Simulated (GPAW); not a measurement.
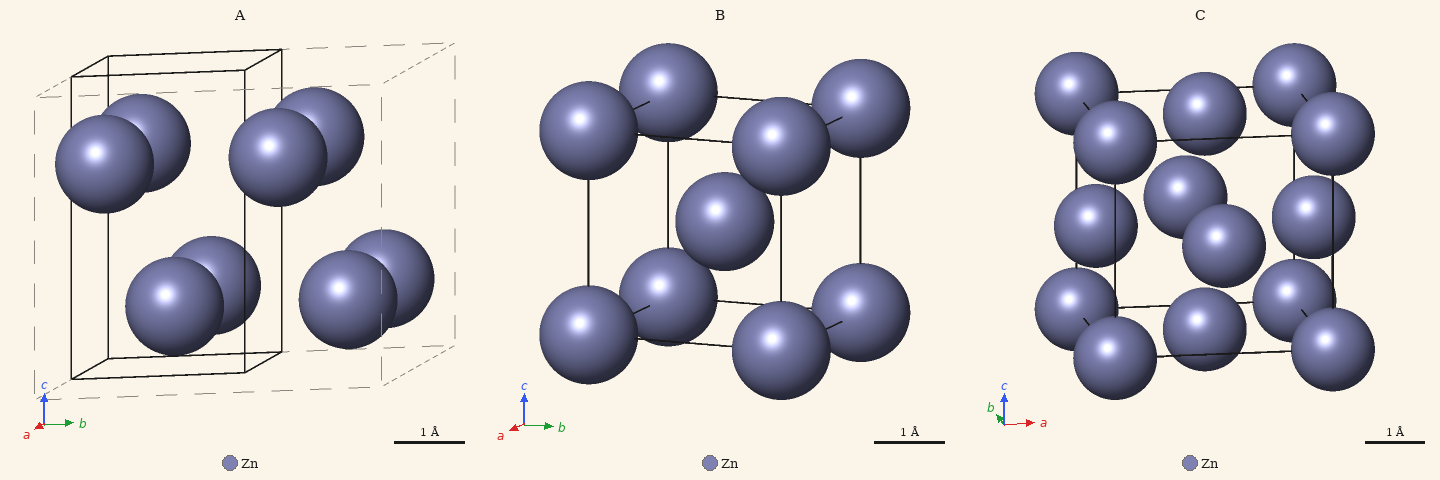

Three structures of Zn, each relaxed (cell and atoms) at zero pressure; conventional cells in solid outline, small ones repeated, each panel with its own scale. Alike in all runs: GPAW 26.7.0; functional PBEsol; dispersion D3; potentials PAW data sets generated in the run's folder for this functional; cutoff 600 eV; occupations fermi-dirac, width 0.05 eV; no spin polarisation; no spin-orbit coupling.

Name the structure in each panel.

Answer. A: hexagonal close-packed (Mg type), P6₃/mmc; B: body-centred cubic (W type), Im-3m; C: face-centred cubic (Cu type), Fm-3m.

Rank them by energy, lowest first.

Answer. A, then C (+53 meV/atom) and B (+133 meV/atom), static energies at zero smearing.

Collect the results in a table.

Answer.
| panel | space group | E − E(lowest) (meV/atom) | volume (Å³/atom) |
| --- | --- | --- | --- |
| A | P6₃/mmc | 0 | 13.4 |
| C | Fm-3m | 53 | 13.5 |
| B | Im-3m | 133 | 13.7 |

The starts are database entries or structure types tried for this composition, and the most stable form need not be among them.

Caveat: the grids may change between steps.

Run times: 3 timed runs behind this (PBEsol+D3 cell relaxation) took 34 to 91 s of wall time each, on one thread of Arm Neoverse V1 or Arm Neoverse V2. The hosts were shared with other jobs, which can slow a run.
